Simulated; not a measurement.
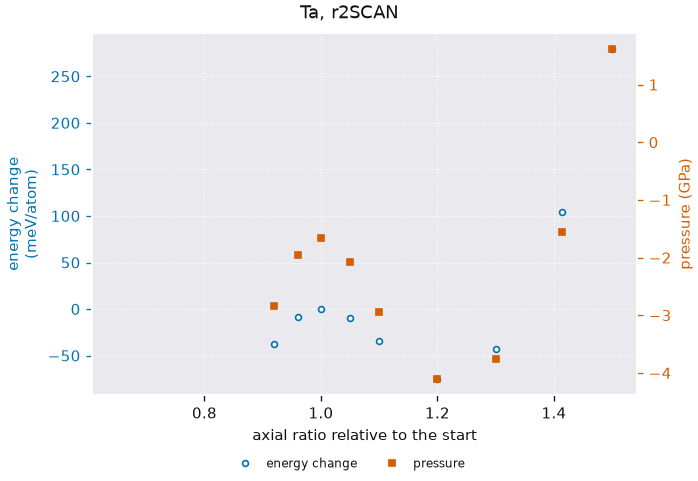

The picture above shows the energy change and pressure against relative axial ratio for Ta, space group Fm-3m (No. 225).

Structure:
```yaml
crystal:
  lattice:
    - [0.00000, 2.11000, 2.11000]
    - [2.11000, 0.00000, 2.11000]
    - [2.11000, 2.11000, 0.00000]
  atoms:
    - { symbol: Ta, position: [0.00000, 0.00000, 0.00000] }
```

Method: deformation of a crystal at fixed volume, lengths along the axis scaled against those across it, fractional coordinates fixed, by plane-wave density functional theory with PAW datasets, free energies less that of the undisturbed cell, pressure positive in compression; scalar-relativistic. Level: r2SCAN, no spin polarisation.

wave cutoff 500 eV; k mesh 22×22×22; occupations Gaussian; smearing width 0.15 eV; k shift (0, 0, 0) (mesh steps); start as given; path tetragonal; axis direction (0, 0, 1) (Cartesian unit vector).

The points at relative axial ratio 0.650, 0.707, 0.780 and 0.850 are left out of the plot. What values does the calculation give there?

```
axial ratio relative to the start  energy change (meV/atom)  pressure (GPa)
                            0.650                      -204          -6.835
                            0.707                      -228          -7.416
                            0.780                      -193          -6.695
                            0.850                      -118          -4.834
```

Caveats: reference crystal is not relaxed.

Cost: 13 of the runs behind this (r2SCAN single point) needed 15 to 25 s of wall time each (median 16 s), on one thread of Intel Xeon at 2.5 GHz (Skylake/Cascade Lake) or Intel Xeon at 2.7 GHz. Launch command: `dft run input.yaml --threads 1 --pin off --max-ram 2560MiB --backend cpu --events-out ev --progress --plain --runs-dir out`. The hosts were shared, so the times are rough. The program was a development build.
